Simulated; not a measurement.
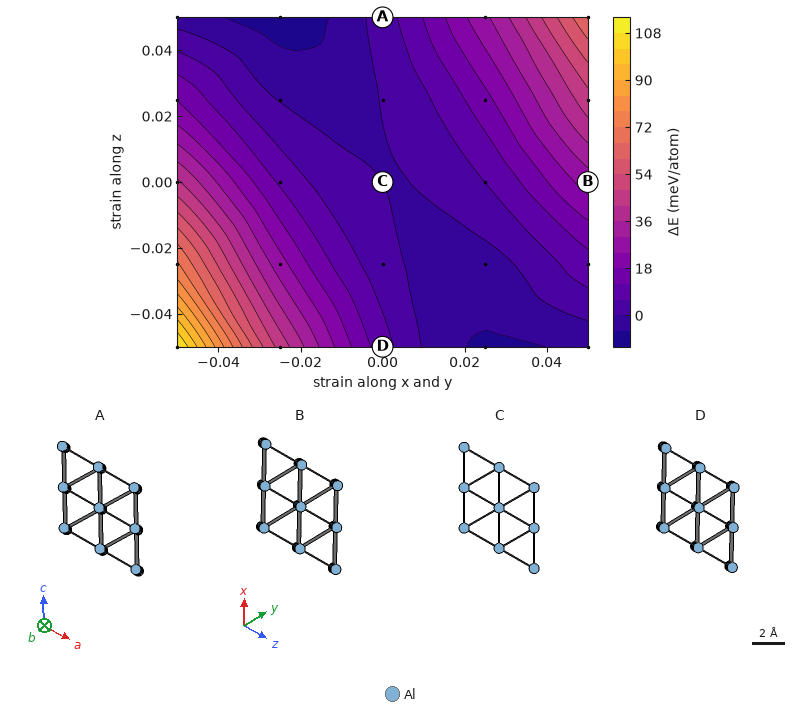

Energy scan for a crystal of Al (Im-3m), in which the cell is strained equally along x and y and separately along z, with the atoms kept at their fractional coordinates. x, y and z are the Cartesian axes of the input. The map is interpolated between the computed points (dots). The lettered frames are marked on it. A ball-and-stick model of the cell of the calculation, repeated 2 × 3 × 2 with one cell outlined, seen along the b axis.

Method: DFT LDA, scalar-relativistic, plane waves, PAW. Settings: plane-wave cutoff 420 eV; k-point mesh 20 × 20 × 20; occupations gaussian; smearing width 0.15 eV; no spin polarisation. Energies (free energies at the smearing named) are counted from the cell as listed in its source, which wasn't relaxed.

> Where is the lowest point of the map, and what else does it tell?

In pairs of (strain along x and y; strain along z): the lowest computed point lies at (−0.025, 0.050) (−8.9 meV/atom), the highest at (−0.050, −0.050) (108.5 meV/atom). It lies on the edge of the grid, so the true minimum may be outside the range scanned. The pressure runs from −7.6 GPa at (0.050, 0.050) to 16.7 GPa at (−0.050, −0.050). The frames lie at A (0.000, 0.050): 3.1 meV/atom, B (0.050, 0.000): 26.8 meV/atom, C (0.000, 0.000): 0.0 meV/atom, D (0.000, −0.050): 8.7 meV/atom.

Run times: 25 of the runs behind this (LDA single point) took 2.5 to 8.9 s of wall time each (median 6 s), on one thread (processor not recorded). The program was a development build.
